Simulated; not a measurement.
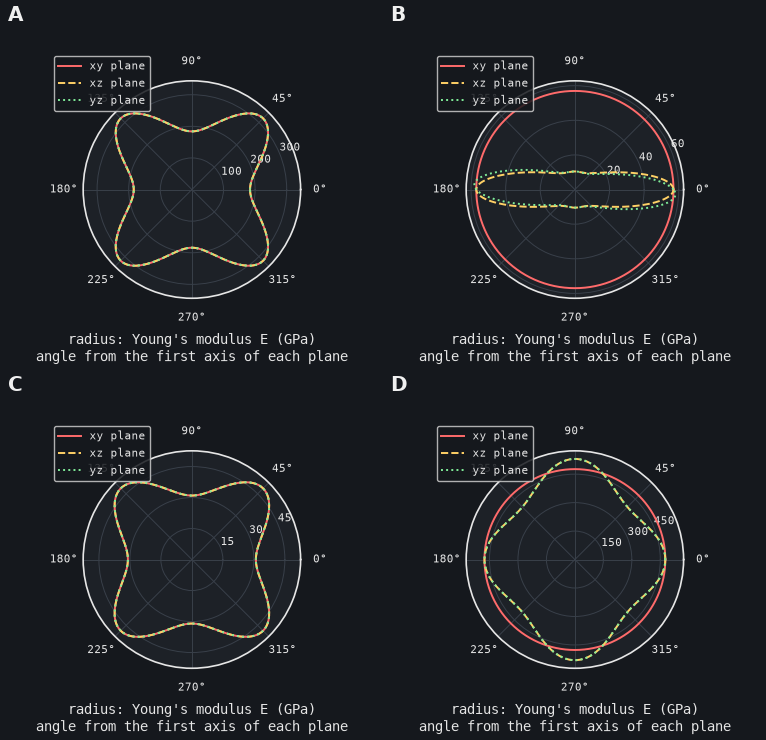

Each panel shows the Young's modulus as a function of direction in the xy, xz and yz planes for one of these solids: AlN, F-43m (No. 216), 10.4 Å³/atom; CuI, F-43m (No. 216), 27.9 Å³/atom; InSe, R3m (No. 160), 29.2 Å³/atom; SiC, P6_3mc (No. 186), 10.3 Å³/atom.

Calculation: plane-wave DFT, no spin polarisation; elastic constants in Voigt order on the axes of the given cell. Level: LDA.

> Match the panels to the solids.

A is AlN (E along x, y, z: 184, 184, 184 GPa); B is InSe (E along x, y, z: 57, 57, 10.5 GPa); C is CuI (E along x, y, z: 31, 31, 31 GPa); D is SiC (E along x, y, z: 477, 477, 530 GPa).

For AlN, limits of the calculation: cell stressed by over 3 GPa.

For CuI, limits of the calculation: cell stressed by over 3 GPa.

For SiC, limits of the calculation: cell stressed by over 3 GPa.

Time and hardware: 4 timed runs behind this (LDA elastic-constant; inputs of 2 to 4 atoms) took 9.4 s to 9.8 min of wall time each, on 2 threads of Intel Xeon at 2.5 GHz (Skylake/Cascade Lake). The hosts were shared with other jobs. The program was a development build.
